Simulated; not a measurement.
Consider LiHO.

```cif
data_structure
_symmetry_space_group_name_H-M 'P 1'
_symmetry_Int_Tables_number 1
_cell_length_a 7.3540
_cell_length_b 8.2544
_cell_length_c 3.1577
_cell_angle_alpha 89.932
_cell_angle_beta 110.439
_cell_angle_gamma 90.044
_cell_volume 179.62
loop_
_atom_site_label
_atom_site_type_symbol
_atom_site_fract_x
_atom_site_fract_y
_atom_site_fract_z
_atom_site_occupancy
Li1 Li 0.50000 0.34669 0.00000 1
Li2 Li 0.00000 0.84669 0.00000 1
Li3 Li 0.99964 0.15367 0.99929 1
Li4 Li 0.49964 0.65367 0.99929 1
H1 H 0.73668 0.50066 0.82151 1
H2 H 0.23668 0.00066 0.82151 1
H3 H 0.76296 0.99970 0.17778 1
H4 H 0.26296 0.49970 0.17778 1
O1 O 0.71578 0.50041 0.10972 1
O2 O 0.21578 0.00041 0.10972 1
O3 O 0.78386 0.99995 0.88957 1
O4 O 0.28386 0.49995 0.88957 1
```

Space group C2/m (the run itself found P-1); a cell that goes back to a database of computed crystals (as listed there, or changed since), not necessarily the ambient phase; not relaxed (largest force 1.0 eV/Å); computed pressure about −4 GPa in this cell.

These are results of DFT PBE+D3(BJ), scalar-relativistic, plane waves, PAW, not measurements.

What will maps of the valence pseudo-density and electron localisation function show?

Li–O (1.97 Å): ρ is about 0.4 e/Å³ halfway; the ELF peaks at about 0.85 in the valence shell of O, 0.7 Å from its nucleus, and falls to about 0 next to Li; a largely ionic contact.

Does the calculation make it a metal, or give it a gap?

It is gapped, with a Kohn–Sham gap of 2.7 eV at the computed k-points, an upper bound to the gap of this method.

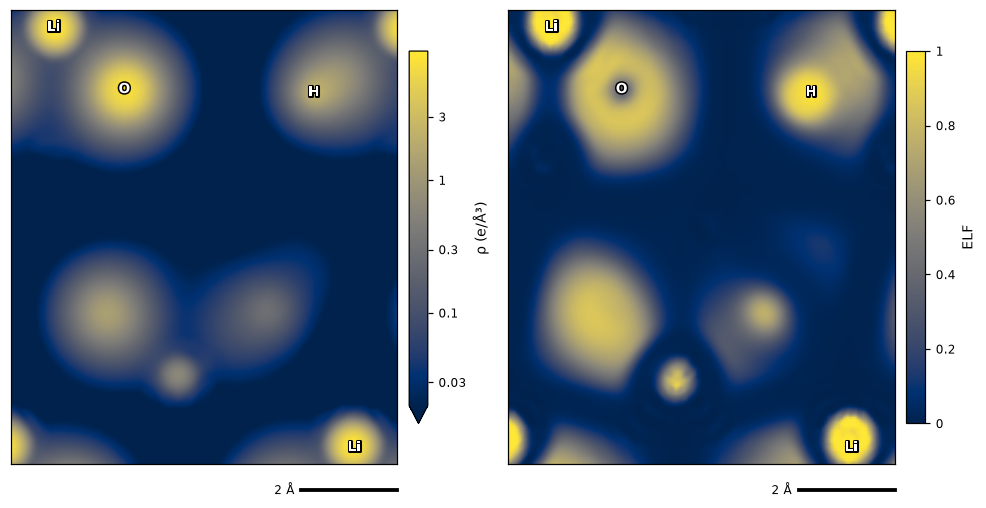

Computed valence pseudo-density and electron localisation function on the (011) plane of the conventional cell, in this order. Atoms just off the plane (Li, 0.5 Å away, H, 0.5 Å away and O, 0.7 Å away) can leave unmarked features too.

In a PAW calculation such maps are meaningful between the atoms, not at the nuclei.

Time and hardware: the PBE+D3(BJ) single point behind this (6 atoms in its input) took 1.9 s of wall time on 2 threads of Intel Xeon Platinum 8488C (Sapphire Rapids), with a peak memory of 0.44 GiB. Command: `dft run input.yaml --threads 2 --pin off --max-ram 5120MiB --backend cpu --events-out ev --progress --plain --runs-dir out`. The host was shared, so the time is rough. The program was a development build.
